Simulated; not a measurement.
# Geometry relaxation, with input and output: Ba3Ti3HO7 (part 1 of 5)

The run: geometry relaxation of Ba3Ti3HO7 (slab, 14 atoms in the cell). Method and program: DFT PBEsol, scalar-relativistic, plane waves, PAW, spin-polarised.

The structure derives from an entry of the Crystallography Open Database. The input holds or restrains some coordinates. It belongs to a series of runs on one base structure; here: H put at a top O site. Figures and captions count atoms from 1; the log counts them from 0 in places.

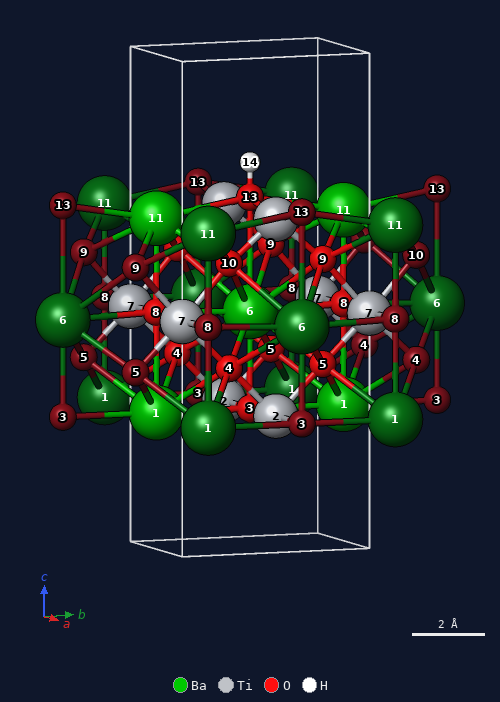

The structure as given in the input (ball-and-stick view of the cell of the calculation, with the vacuum cut short, seen slightly off an axis; neighbours outside the cell are drawn fainter; atoms are numbered from 1 in the order of the input). An atom can appear more than once, as a periodic image.

Summary:

- outcome: converged under the restraints of the input
- electrons treated: 109
- free energy: −28966.4192 eV
- work function, top face: 3.04 eV
- work function, bottom face: 3.25 eV
- Fermi energy: 2.590 eV
- gap on the k-point mesh: none (metallic)
- net moment of the cell: −0.18 μB
- integrated absolute moment: 4.14 μB
- final volume: 548.60 Å³
- work function (upper face): 3.04 eV
- largest force (length of the vector) at the end, held atoms and coordinates included: 1.885 eV/Å
- hardware: 2 threads of Intel Xeon (Granite Rapids), 32 GiB of memory available, shared host
- wall time: 4.7 min (CPU time 9.3 min)
- peak memory: 1.4 GiB

Remarks:

The program warns: the exchange-correlation potential is rough where the density is thin.

The input:
```yaml
crystal:
  lattice:
    - [3.969869395, 0.0, 0.0]
    - [0.0, 5.6142431393, 0.0]
    - [0.0, 0.0, 24.6142431393]
  atoms:
    - { symbol: Ba, position: [0.5, 0.0, 0.3453285138] }
    - { symbol: Ti, position: [0.0, 0.5, 0.3453285138] }
    - { symbol: O, position: [0.5, 0.5, 0.3453285138] }
    - { symbol: O, position: [0.0, 0.25, 0.4023508149] }
    - { symbol: O, position: [0.0, 0.75, 0.4023508149] }
    - { symbol: Ba, position: [0.5, 0.5, 0.4561312477] }
    - { symbol: Ti, position: [0.0, 0.0, 0.4581951589] }
    - { symbol: O, position: [0.5, 0.0, 0.4604170826] }
    - { symbol: O, position: [0.0, 0.7505487403, 0.5222651671] }
    - { symbol: O, position: [0.0, 0.2494512597, 0.5222651671] }
    - { symbol: Ba, position: [0.5, 0.0, 0.5674029423] }
    - { symbol: Ti, position: [0.0, 0.5, 0.5702283186] }
    - { symbol: O, position: [0.5, 0.5, 0.5869441263] }
    - { symbol: H, position: [0.5, 0.5, 0.6267584726], spin: 1.0 }
basis:
  ecutwfc: 420
kpoints:
  mp_grid: { grid: [7, 5, 1] }
hamiltonian:
  xc: pbesol
scf:
  occupations: { method: gaussian, width: 0.05 }
output:
  forces: true
  eigenvalues: true
  populations: true
  write_density: true
  write_potential: true
  elf: true
  volumetric_format: npy
magnetization:
  spin_polarized: true
relax:
  adjacent_minimum: "off"
  f_tol: 0.03
  max_steps: 70
  constraints: [{ sites: [0, 1, 2, 3, 4] }]
efield:
  axis: 3
  dipole_correction: true
  ramp_width: 0.04
```

Command:
```bash
dft run input.yaml --threads 2 --pin off --max-ram 5120MiB --backend cpu --events-out ev --progress --plain --runs-dir out
```

The program's output:
```
Engine: dft, x86_64-unknown-linux-gnu
Pseudopotentials: kind: paw
Pseudopotential: Ba, paw, valence charge 10, recommended cutoff 420 eV (normal), Ba.paw
Pseudopotential: Ti, paw, valence charge 12, recommended cutoff 420 eV (normal), Ti.paw
Pseudopotential: O, paw, valence charge 6, recommended cutoff 420 eV (normal), O.paw
Pseudopotential: H, paw, valence charge 1, recommended cutoff 420 eV (normal), H.paw
Functional definition: PBEsol
  exchange = pbesol_x
  correlation = pbesol_c
Crystal: 14 atoms, lattice volume = 548.598 Å³
Basis set: ecut = 420 eV, 10753 PW (Γ), exchange–correlation on 54×80×360 points (8 copies of the dense FFT grid, shifted against one another)
Bands: 69, of which v1, the nominal top of the filled ones, is band 55 counted from 1 (54 counted from 0)
Symmetry: 4 space group operations
k-points: 12 of 35
Non-local potential: Ba, projectors of the file, l = 0: 3, l = 1: 2, l = 2: 2, l = 3: 2
Non-local potential: Ti, projectors of the file, l = 0: 3, l = 1: 2, l = 2: 3, l = 3: 1
Non-local potential: O, projectors of the file, l = 0: 2, l = 1: 2, l = 2: 1
Non-local potential: H, projectors of the file, l = 0: 2, l = 1: 1
PAW form: soft (Blöchl's): semilocal exchange-correlation on the pseudo side does not see the compensation charge
PAW frozen core: Ba, regenerated for the run's functional, and the local potential with it (the file was generated under x = pbe(κ = 0.804, μ = 0.2195149727645171), c = pbe(β = 0.06672455060314922))
PAW frozen core: Ti, regenerated for the run's functional, and the local potential with it (the file was generated under x = pbe(κ = 0.804, μ = 0.2195149727645171), c = pbe(β = 0.06672455060314922))
PAW frozen core: O, regenerated for the run's functional, and the local potential with it (the file was generated under x = pbe(κ = 0.804, μ = 0.2195149727645171), c = pbe(β = 0.06672455060314922))
PAW one-centre angular grid: Ba, 194 points (default); XC on 64 Gauss nodes
PAW one-centre angular grid: Ti, 590 points (default); XC on 64 Gauss nodes
PAW one-centre angular grid: O, 110 points (default); XC on 64 Gauss nodes
PAW one-centre angular grid: H, 110 points (default); XC on 64 Gauss nodes
Initial density: superposition of atomic densities (neutral atoms: chi_scale 0, normalization atom)
Starting moments: Σ|m| = 1 μB on 1 of 14 sites
Initial wavefunctions: pseudopotential atomic-orbital guess
Functional: x = pbesol(κ = 0.804, μ = 0.12345679012345678), c = pbesol(β = 0.046)
```
